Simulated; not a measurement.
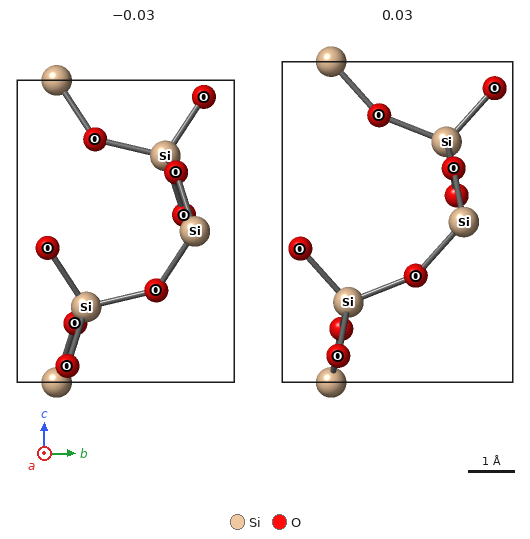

Crystalline SiO2 (set up in P4_32_12), under equal strain along all axes (cell held, atoms relaxed), with energies (extrapolated to zero smearing) counted from the relaxed crystal, which is the row at zero. The picture shows the first and the last member. Style: ball-and-stick. Shown: the cell of the calculation, along the a axis.

Computed with an electronic-structure code: DFT LDA, scalar-relativistic, plane waves, PAW. Settings: plane-wave cutoff 420 eV; k-point mesh 6 × 6 × 4; occupations gaussian; smearing width 0.02 eV; no spin polarisation; atoms relaxed in a fixed cell; force threshold 0.008 eV/Å.

```csv
strain,energy (meV/atom),a (Å),c (Å),band gap (eV)
−0.03,4.32,4.800,6.672,5.71
−0.015,?,?,?,?
0.0,0.00,4.948,6.878,5.55
0.015,1.09,5.023,6.981,5.47
0.03,4.03,5.097,7.085,5.40
```

> Fill in the missing row.

A parabola through three neighbouring rows (−0.03, 0.0, 0.015) gives, with Lagrange weights, (0.3333)(4.32) + (1.0000)(0.00) + (−0.3333)(1.09) = 1.08 meV/atom. The calculation gives 0.95 meV/atom (a = 4.874 Å, c = 6.775 Å). The estimate is 0.13 meV/atom too high. For the gap a parabola through the rows −0.03, 0.0, 0.015 gives 5.63 eV, and the calculation 5.63 eV (semilocal gaps, lower than measured ones as a rule). From the first member to the last: O–Si 1.611 → 1.606 Å.

The whole series:

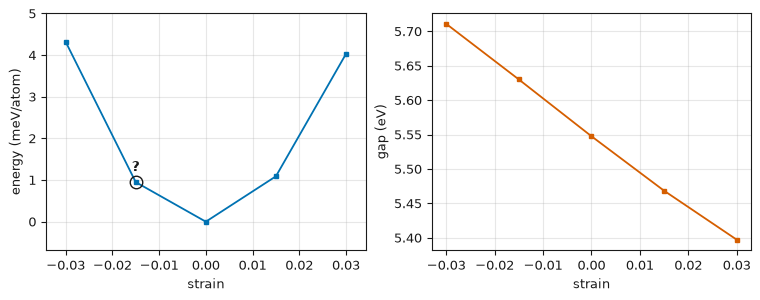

Whether another phase lies lower wasn't checked.

Wall times with 12 atoms in the input, where recorded: LDA single point, 6.1 s on 2 threads of Intel Xeon 6975P-C (Granite Rapids); LDA relaxation (4 runs), 20 to 22 s each on 2 threads of virtual AMD Turin (Zen 5). Launch command: `dft run input.yaml --threads 2 --pin off --max-ram 5120MiB --backend cpu --events-out ev --progress --plain --runs-dir out`. Each time covers all that its run computed. The hosts were shared with other jobs. The program was a development build.
